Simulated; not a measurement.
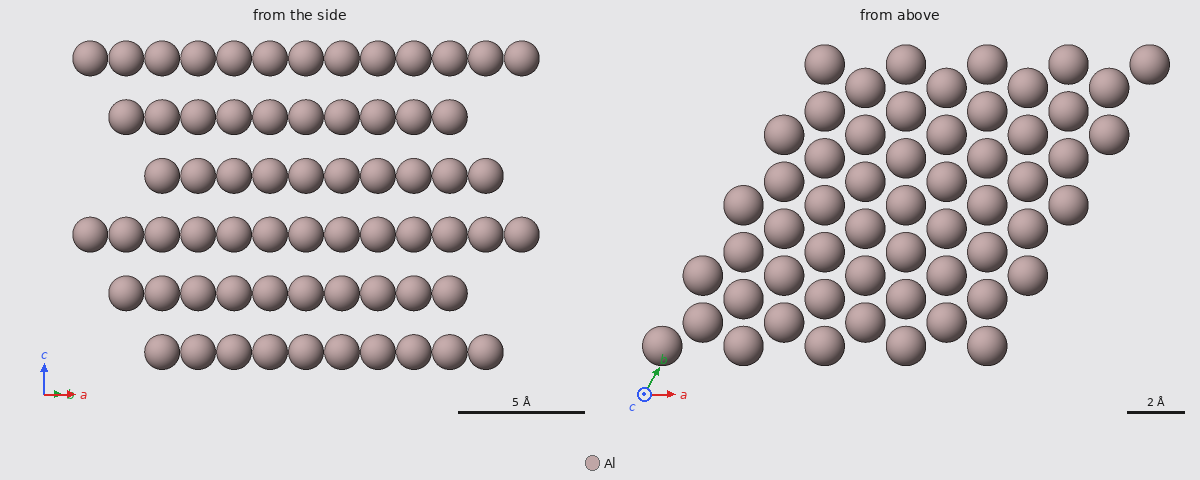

A spheres-only picture of a periodic slab, seen from the side and from above. The surface normal points up in side views; the vacuum is left out. 4×4 cells are drawn in the plane, with atoms at the edges repeated.

The cell holds 6 Al.

### What is the thickness of the slab?

About 12 Å from the lowest to the highest atom.

### What layers make up the slab, from top to bottom?

Six planes: Al / Al / Al / Al / Al / Al.

The structure was taken from a structure as deposited in the Crystallography Open Database. The crystal was then opened or pressed together across a cut. The program was used for an electronic-structure calculation on it.

Cost: the LDA single point behind this (6 atoms in its input) took 5 s on 2 threads of Intel Xeon 6975P-C (Granite Rapids), with a peak memory of 0.57 GiB. The host was shared with other jobs. The program was a development build.
